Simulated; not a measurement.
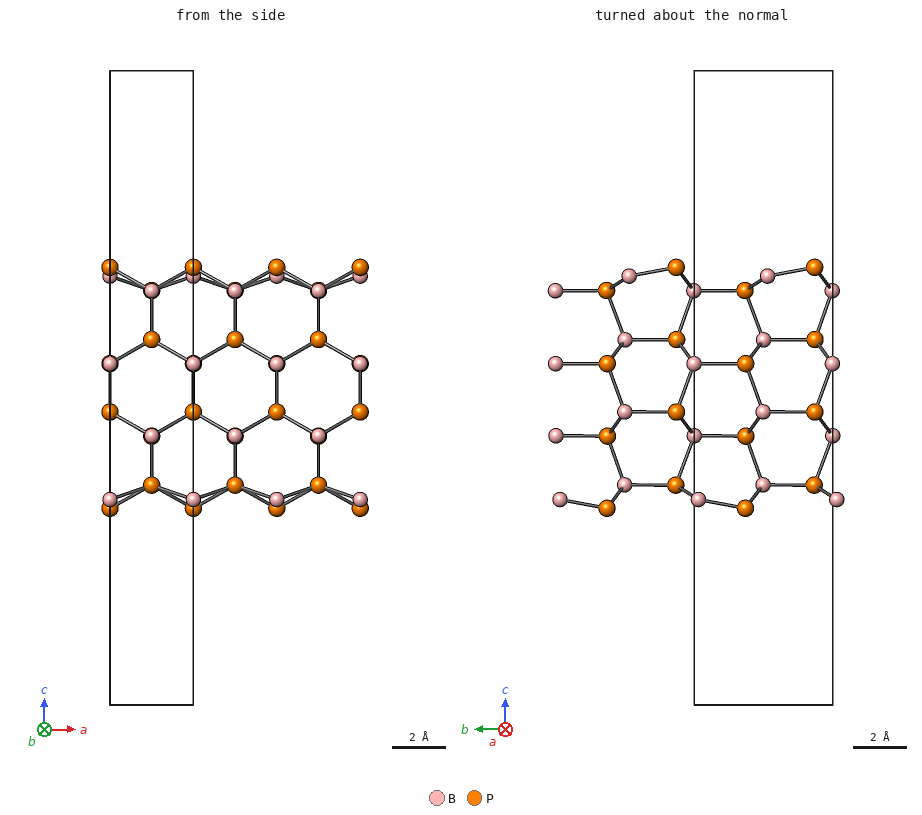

A ball-and-stick picture of a periodic slab, seen from the side and turned about the normal. The surface normal points up in side views; the box is the simulation cell. 3×2 cells are drawn in the plane, with atoms at the edges repeated.

The cell holds 8 B, 8 P. The slab was cut from bulk BP (P6_3mc).

**Estimate the thickness.**

About 9 Å from the lowest to the highest atom, with about 15 Å of vacuum to the next image.

**Which (hkl) is this?**

(1 0 0).

Run with an electronic-structure code, DFT PBEsol, scalar-relativistic, plane waves, PAW and these settings: a basis cut at 420 eV, an 8×5×1 mesh of k-points, Gaussian smearing of 0.05 eV, no spin polarisation.

**How far below the vacuum level of the top face are the band edges?**

The valence edge lies 5.00 eV below it (ionisation potential) and the conduction edge 4.55 eV (electron affinity). These are Kohn-Sham band edges, only estimates of the true removal and addition energies, and on cut faces they can belong to dangling-bond states in place of the bulk bands.

Its origin is a structure based on an entry of the Materials Project, from which, or from its relaxed cell, a slab was cut. The atoms were relaxed in a fixed cell with DFT PBEsol, scalar-relativistic, plane waves, PAW.

Run time: the PBEsol relaxation behind this (16 atoms in its input) needed 3.2 min (wall time) on 2 threads of Intel Xeon at 2.5 GHz (Skylake/Cascade Lake), with a peak memory of 0.75 GiB. Launch command: `dft run input.yaml --threads 2 --pin off --max-ram 5120MiB --backend cpu --events-out ev --progress --plain --runs-dir out`. The host was shared with other jobs. The program was a development build.
